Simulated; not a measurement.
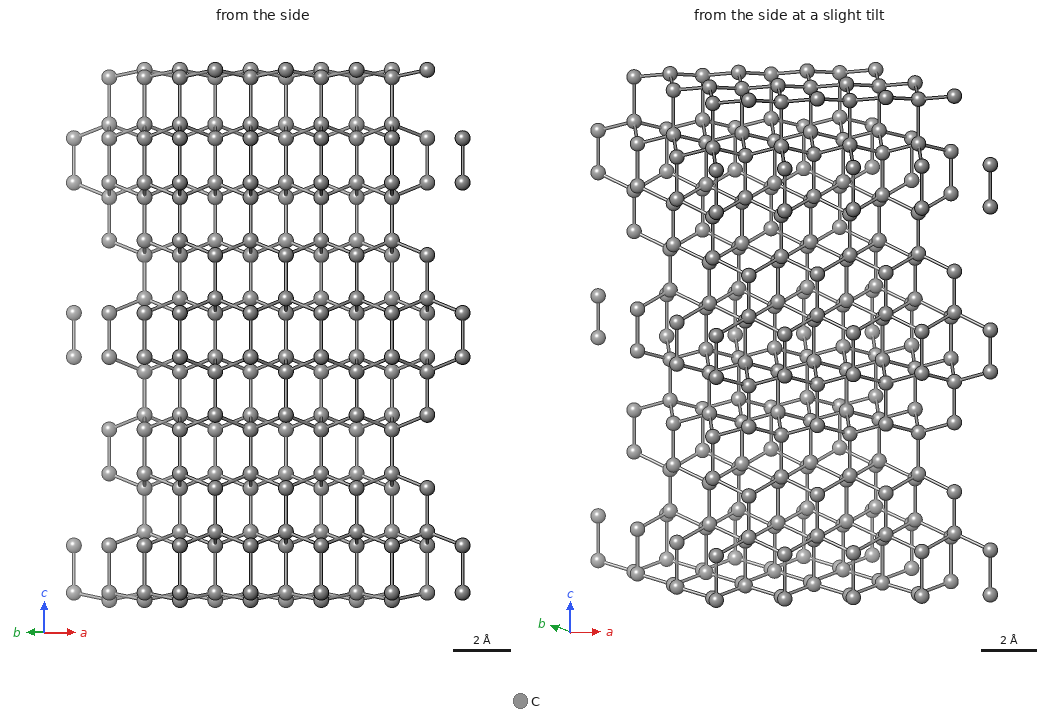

A ball-and-stick picture of a periodic slab, seen from the side and from the side at a slight tilt. The surface normal points up in side views; the vacuum is left out. 4×3 cells are drawn in the plane, with atoms at the edges repeated.

The cell holds 20 C. The slab was cut from bulk C (R-3m).

### Read the thickness off the scale bar.

About 19 Å from the lowest to the highest atom.

### What is the orientation of the surface?

(0 0 1).

Computational set-up: unnamed code, DFT PBEsol, scalar-relativistic, plane waves, PAW, a basis cut at 420 eV, Brillouin-zone sampling on a 12×12×1 mesh, Gaussian smearing of 0.05 eV, no spin polarisation.

### What is the work function on either side?

4.76 eV at the top and 4.74 eV at the bottom.

The structure comes from an entry, possibly a prediction, of the Crystallography Open Database, from which, or from its relaxed cell, a slab was cut. The atoms were relaxed in a fixed cell with DFT PBEsol, scalar-relativistic, plane waves, PAW.

Cost: the PBEsol relaxation behind this (20 atoms in its input) took 45 s on 2 threads of Intel Xeon 6975P-C (Granite Rapids), with a peak memory of 0.58 GiB. The host was shared, and the program was a development build.
